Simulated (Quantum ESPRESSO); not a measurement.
**H: geometry relaxation**

- system: H (P-1, 2 atoms in the cell)
- method: Kohn-Sham DFT of a periodic cell, PBE with D3, GBRV 1.5 LDA, no spin polarisation (Quantum ESPRESSO 7.5)

The structure derives from a Materials Project entry.

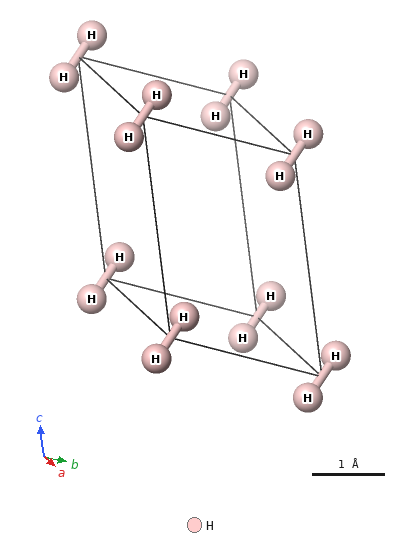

The starting structure (ball-and-stick view of the reduced cell, seen slightly off an axis). An atom can appear more than once, as a periodic image.

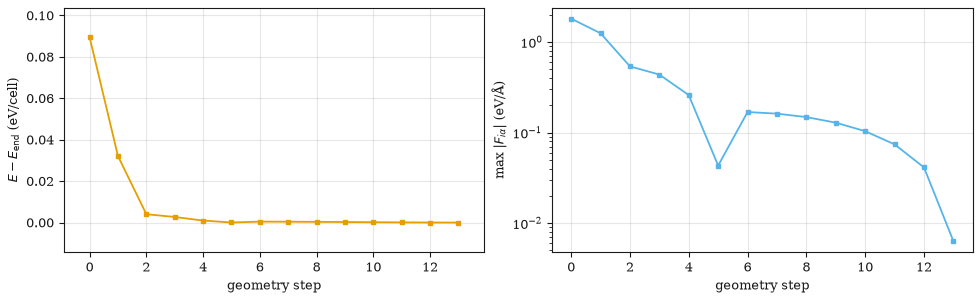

Progress of the relaxation, step by step (steps are counted from 0).

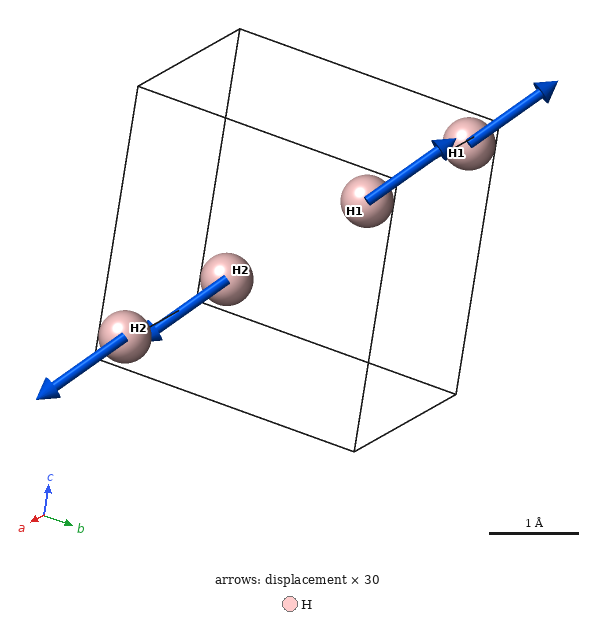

The starting structure with the displacements as blue arrows, magnified 30 times (ball-and-stick view of the reduced cell, seen slightly off an axis). The largest moves, 0.042 Å, are those of H1 and H2. The cell doesn't change. Distances before and after: H1–H2 0.846 → 0.762 Å. The space group stays P-1 (No. 2). The energy falls by 89.5 meV per cell of the calculation in 13 geometry steps. The largest force component goes from 1.8 to 0.0063 eV/Å. (Atoms are counted from 1 in the order of the input.)

These pictures come from the run below.

### The input
```python
import numpy as np
from ase.calculators.espresso import Espresso, EspressoProfile
from ase.io import read

atoms = read('POSCAR')

input_data = {
    'control': {'calculation': 'scf', 'prefix': 'pwscf', 'outdir': './tmp', 'tprnfor': True, 'tstress': True, 'disk_io': 'low'},
    'system': {'ecutwfc': 45.0, 'ecutrho': 360.0, 'nbnd': 6, 'input_dft': 'pbe', 'occupations': 'smearing', 'smearing': 'mp', 'degauss': 0.00999582, 'vdw_corr': 'grimme-d3', 'dftd3_version': 3},
    'electrons': {'conv_thr': 4e-10, 'electron_maxstep': 120, 'mixing_beta': 0.5},
}
pseudopotentials = {'H': 'h_lda_v1.4.uspp.F.UPF'}
profile = EspressoProfile(command='pw.x', pseudo_dir='pseudo')
dft = Espresso(profile=profile, input_data=input_data, pseudopotentials=pseudopotentials, kpts=(8, 8, 9), koffset=(0, 0, 0))
atoms.calc = dft

from ase.optimize import FIRE
done = FIRE(atoms, trajectory='opt.traj').run(fmax=0.02, steps=30)
print('converged', done)
print(f'energy {atoms.get_potential_energy():.8f} eV')
print('forces (eV/A)')
print(np.round(atoms.get_forces(), 6))
print('stress (eV/A^3, Voigt)')
print(np.round(atoms.get_stress(), 8))
print(f'Fermi level {dft.get_fermi_level():.4f} eV')
```

### File POSCAR
```
H
1.0
   -1.6915344700      1.6915344700      2.0584739900
    1.6915344700     -1.6915344700      2.0584739900
    1.6915344700      1.6915344700     -2.0584739900
H
2
Direct
    0.8949459700      0.8814945800      0.9798992200
    0.1050540300      0.1185054200      0.0201007800
```

Launch command:
```bash
OMP_NUM_THREADS=1 python run.py
```

### The program's output
```
Step          Energy          fmax
FIRE:    0      -31.668467        1.832546
FIRE:    1      -31.725884        1.262952
FIRE:    2      -31.753959        0.543429
FIRE:    3      -31.755296        0.441202
FIRE:    4      -31.757022        0.261213
FIRE:    5      -31.757963        0.043322
FIRE:    6      -31.757545        0.171312
FIRE:    7      -31.757581        0.164379
FIRE:    8      -31.757647        0.150758
FIRE:    9      -31.757733        0.130936
FIRE:   10      -31.757824        0.105641
FIRE:   11      -31.757906        0.075832
FIRE:   12      -31.757965        0.042727
FIRE:   13      -31.757992        0.008818
converged True
energy -31.75799168 eV
forces (eV/A)
[[ 0.005993  0.001244  0.006349]
 [-0.005993 -0.001244 -0.006349]]
stress (eV/A^3, Voigt)
[ 5.6930e-05 -2.7540e-05 -2.5158e-04  2.4790e-05  1.4507e-04 -1.5610e-05]
Fermi level -3.5154 eV
```

### Trajectory as extended XYZ (Å, eV, eV/Å), 14 frames, from step=0 to step=13
```
2
Lattice="-1.6915 1.6915 2.0585 1.6915 -1.6915 2.0585 1.6915 1.6915 -2.0585" Properties=species:S:1:pos:R:3:forces:R:3 step=0 energy=-31.66847
H     1.6348    1.6803    1.6397    0.2519   0.0500   1.8145
H     0.0568    0.0112    0.4188   -0.2519  -0.0500  -1.8145
2
Lattice="-1.6915 1.6915 2.0585 1.6915 -1.6915 2.0585 1.6915 1.6915 -2.0585" Properties=species:S:1:pos:R:3:forces:R:3 step=1 energy=-31.72588
H     1.6373    1.6808    1.6578    0.1749   0.0347   1.2503
H     0.0542    0.0107    0.4007   -0.1749  -0.0347  -1.2503
2
Lattice="-1.6915 1.6915 2.0585 1.6915 -1.6915 2.0585 1.6915 1.6915 -2.0585" Properties=species:S:1:pos:R:3:forces:R:3 step=2 energy=-31.75396
H     1.6416    1.6816    1.6885   -0.0678  -0.0134  -0.5390
H     0.0500    0.0099    0.3700    0.0678   0.0134   0.5390
2
Lattice="-1.6915 1.6915 2.0585 1.6915 -1.6915 2.0585 1.6915 1.6915 -2.0585" Properties=species:S:1:pos:R:3:forces:R:3 step=3 energy=-31.75530
H     1.6414    1.6816    1.6871   -0.0541  -0.0107  -0.4377
H     0.0501    0.0099    0.3714    0.0541   0.0107   0.4377
2
Lattice="-1.6915 1.6915 2.0585 1.6915 -1.6915 2.0585 1.6915 1.6915 -2.0585" Properties=species:S:1:pos:R:3:forces:R:3 step=4 energy=-31.75702
H     1.6411    1.6815    1.6847   -0.0299  -0.0059  -0.2594
H     0.0504    0.0100    0.3738    0.0299   0.0059   0.2594
2
Lattice="-1.6915 1.6915 2.0585 1.6915 -1.6915 2.0585 1.6915 1.6915 -2.0585" Properties=species:S:1:pos:R:3:forces:R:3 step=5 energy=-31.75796
H     1.6407    1.6815    1.6816   -0.0007  -0.0001  -0.0433
H     0.0508    0.0101    0.3769    0.0007   0.0001   0.0433
2
Lattice="-1.6915 1.6915 2.0585 1.6915 -1.6915 2.0585 1.6915 1.6915 -2.0585" Properties=species:S:1:pos:R:3:forces:R:3 step=6 energy=-31.75755
H     1.6404    1.6814    1.6784    0.0279   0.0056   0.1689
H     0.0512    0.0101    0.3801   -0.0279  -0.0056  -0.1689
2
Lattice="-1.6915 1.6915 2.0585 1.6915 -1.6915 2.0585 1.6915 1.6915 -2.0585" Properties=species:S:1:pos:R:3:forces:R:3 step=7 energy=-31.75758
H     1.6404    1.6814    1.6785    0.0270   0.0054   0.1621
H     0.0511    0.0101    0.3800   -0.0270  -0.0054  -0.1621
2
Lattice="-1.6915 1.6915 2.0585 1.6915 -1.6915 2.0585 1.6915 1.6915 -2.0585" Properties=species:S:1:pos:R:3:forces:R:3 step=8 energy=-31.75765
H     1.6404    1.6814    1.6787    0.0252   0.0050   0.1486
H     0.0511    0.0101    0.3798   -0.0252  -0.0050  -0.1486
2
Lattice="-1.6915 1.6915 2.0585 1.6915 -1.6915 2.0585 1.6915 1.6915 -2.0585" Properties=species:S:1:pos:R:3:forces:R:3 step=9 energy=-31.75773
H     1.6405    1.6814    1.6790    0.0225   0.0045   0.1289
H     0.0511    0.0101    0.3795   -0.0225  -0.0045  -0.1289
2
Lattice="-1.6915 1.6915 2.0585 1.6915 -1.6915 2.0585 1.6915 1.6915 -2.0585" Properties=species:S:1:pos:R:3:forces:R:3 step=10 energy=-31.75782
H     1.6405    1.6814    1.6794    0.0191   0.0039   0.1038
H     0.0510    0.0101    0.3791   -0.0191  -0.0039  -0.1038
2
Lattice="-1.6915 1.6915 2.0585 1.6915 -1.6915 2.0585 1.6915 1.6915 -2.0585" Properties=species:S:1:pos:R:3:forces:R:3 step=11 energy=-31.75791
H     1.6406    1.6814    1.6798    0.0152   0.0031   0.0742
H     0.0509    0.0101    0.3787   -0.0152  -0.0031  -0.0742
2
Lattice="-1.6915 1.6915 2.0585 1.6915 -1.6915 2.0585 1.6915 1.6915 -2.0585" Properties=species:S:1:pos:R:3:forces:R:3 step=12 energy=-31.75796
H     1.6407    1.6815    1.6803    0.0107   0.0022   0.0413
H     0.0508    0.0101    0.3782   -0.0107  -0.0022  -0.0413
2
Lattice="-1.6915 1.6915 2.0585 1.6915 -1.6915 2.0585 1.6915 1.6915 -2.0585" Properties=species:S:1:pos:R:3:forces:R:3 step=13 energy=-31.75799
H     1.6408    1.6815    1.6808    0.0060   0.0012   0.0063
H     0.0507    0.0100    0.3777   -0.0060  -0.0012  -0.0063
```

### Summary

```csv
quantity,value
outcome,converged
space group (tolerance 0.01 Å),P-1 (2)
electrons treated,2
free energy,−31.7580 eV
Fermi energy,−3.515 eV
gap on the k-point mesh,8.46 eV
pressure,0.01 GPa
final volume,23.56 Å³
largest force (length of the vector) at the end,0.009 eV/Å
final cell,"a = 3.156 Å, b = 3.156 Å, c = 3.156 Å, α = 115.18°, β = 115.18°, γ = 98.58°"
hardware,"1 thread of Intel Xeon @ 2.90GHz (Ice Lake), 16 GiB of memory available, shared host"
wall time,6.4 min
peak memory,0.13 GiB
```

### Notes

Further notes kept with the run: potentials made for another functional. Points of doubt noted for this run: potentials made for another functional.
